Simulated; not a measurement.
System: AlGaN₂, space group P-4m2 (No. 115).

Structure:
```xyz
4
Lattice="3.1153 0.0000 0.0000 0.0000 3.1153 0.0000 0.0000 0.0000 4.3843" Properties=species:S:1:pos:R:3 pbc="T T T"
Al    1.5576    1.5576    2.1922
Ga    0.0000    0.0000    0.0000
N     1.5576    0.0000    3.2446
N     0.0000    1.5576    1.1397
```

Computed with an electronic-structure code: deformation of a crystal at fixed volume, lengths along the axis scaled against those across it, fractional coordinates fixed, by plane-wave density functional theory with PAW datasets, free energies less that of the undisturbed cell, pressure positive in compression; scalar-relativistic. Level: LDA, no spin polarisation.

- wave cutoff: 420 eV
- k mesh: 8×8×6
- occupations: Gaussian
- smearing width: 0.05 eV
- k shift: (0, 0, 0) (mesh steps)
- start: relaxed
- path: tetragonal
- axis direction: (0, 0, 1) (Cartesian unit vector)

What does the calculation give for the energy change and pressure against relative axial ratio? The relative axial ratio takes the values 0.80, 0.85, 0.92, 0.96, 1.00, 1.05, 1.10, 1.20, 1.30.

The energy change is 103 meV/atom at relative axial ratio 0.80 and 308 meV/atom at 1.30; the lowest computed point is at relative axial ratio 1.00 (0 meV/atom), in a single well. The pressure goes from −4.466 GPa at relative axial ratio 0.80 to −3.504 GPa at 1.30, not monotonically, with a high of −0.007 GPa at 1.00.

| axial ratio relative to the start | energy change (meV/atom) | pressure (GPa) |
| --- | --- | --- |
| 0.80 | 103 | −4.466 |
| 0.85 | 59 | −2.472 |
| 0.92 | 18 | −0.720 |
| 0.96 | 5 | −0.215 |
| 1.00 | 0 | −0.007 |
| 1.05 | 8 | −0.108 |
| 1.10 | 31 | −0.517 |
| 1.20 | 132 | −1.910 |
| 1.30 | 308 | −3.504 |

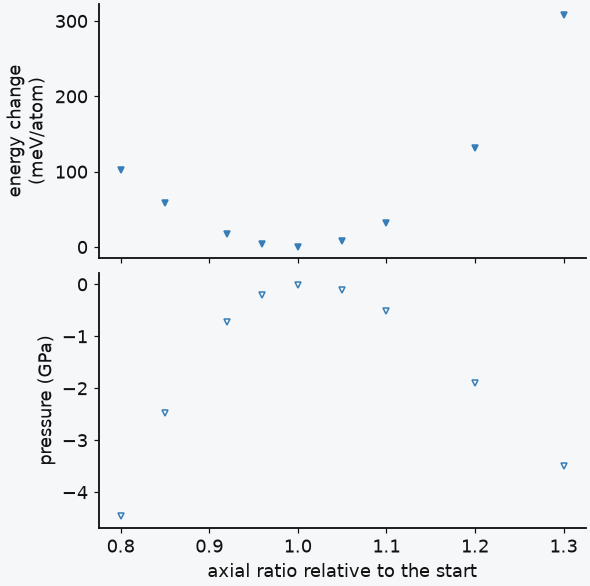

Note: the atomic fractions, and in a volume scan the shape, are frozen while scaling, which makes layered, chain and framework solids too stiff.

Timing: 9 of the runs behind this (LDA single point; inputs of 4 atoms) needed 3 to 5.5 s of wall time each (median 3.5 s), on one thread of Intel Xeon Platinum 8488C (Sapphire Rapids). Launch command: `dft run input.yaml --threads 1 --pin off --max-ram 2560MiB --backend cpu --events-out ev --progress --plain --runs-dir out`. The hosts were shared with other jobs. The program was a development build.
